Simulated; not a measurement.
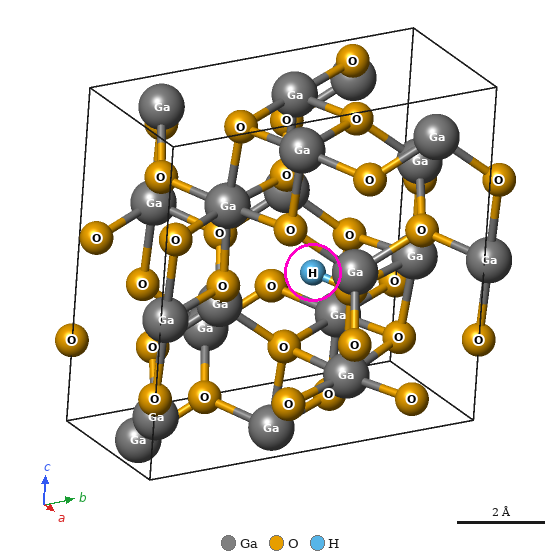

We look at a ball-and-stick model of the crystal slightly off an axis. The outline marks the supercell. The host is Ga₂O₃, in a cell of 40 sites, and the cell is neutral. A ring marks the defect's site.

Which defect is modelled here, and what are its neighbours?

Answer. An interstitial hydrogen atom. It is bonded to one O at about 1.0 Å.

The calculation used an electronic-structure code, DFT PBE, scalar-relativistic, plane waves, PAW, with a plane-wave cutoff of 420 eV, Brillouin-zone sampling on a 2×2×2 mesh, Gaussian smearing of 0.02 eV, collinear spins.

Does a spin moment come with the defect?

Answer. No net moment in this solution; with an odd number of electrons that comes from partly filled bands.

The atoms were relaxed in the host's cell with the program, DFT PBE, scalar-relativistic, plane waves, PAW.

Run time: the PBE relaxation behind this (41 atoms in its input) took 6.1 min on 8 threads of Arm Neoverse V1, with a peak memory of 3.7 GiB. The machine was shared, so the time is rough. The program was a development build.
